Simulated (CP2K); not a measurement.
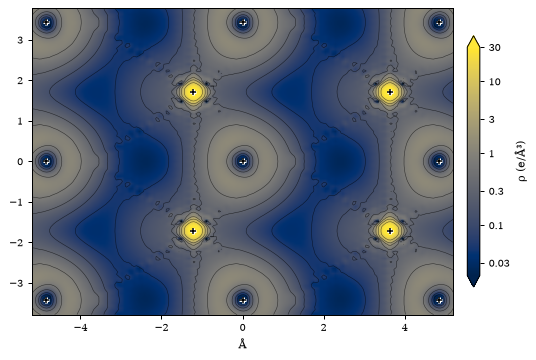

The valence pseudo-density on a plane through atoms (crosses mark nuclei in the plane).

Method: CP2K 2026.2, Kohn-Sham DFT of a periodic cell, PBE, GTH-PBE with UZH-TZVP basis.

Candidates:
A. VSe2, a = 3.35 Å, b = 3.36 Å, c = 6.13 Å, α = 90.00°, β = 90.00°, γ = 120.00°. Space group P1; changed on purpose from its base cell (atoms moved at random by about 0.05 A); not relaxed (largest force 1.5 eV/Å); computed pressure about 6 GPa in this cell; spin-polarised.
B. BeS, a = 4.85 Å, b = 4.85 Å, c = 4.85 Å, α = 90.00°, β = 90.00°, γ = 90.00°. Space group F-43m; computed pressure about 3 GPa in this cell.
C. Ti, a = 2.81 Å, b = 2.85 Å, c = 2.88 Å, α = 60.57°, β = 61.60°, γ = 60.85°. Space group P-1; changed on purpose from its base cell (cell strained at random at fixed volume); computed pressure about 4 GPa in this cell.

Q: Which candidate gave the map?

A: Candidate B: BeS on the (011) plane of the conventional cell, which holds S and Be. Be–S (2.10 Å): ρ at the midpoint is about 0.64 e/Å³.

Timing: 3 timed runs behind this (PBE single point) took 18 s to 6.4 min of wall time each, on one thread of Arm Neoverse V1. Launch command of the longest: `OMP_NUM_THREADS=1 cp2k.psmp -i vse2_scf.inp -o vse2_scf.out`. The hosts were shared, so the times are rough.
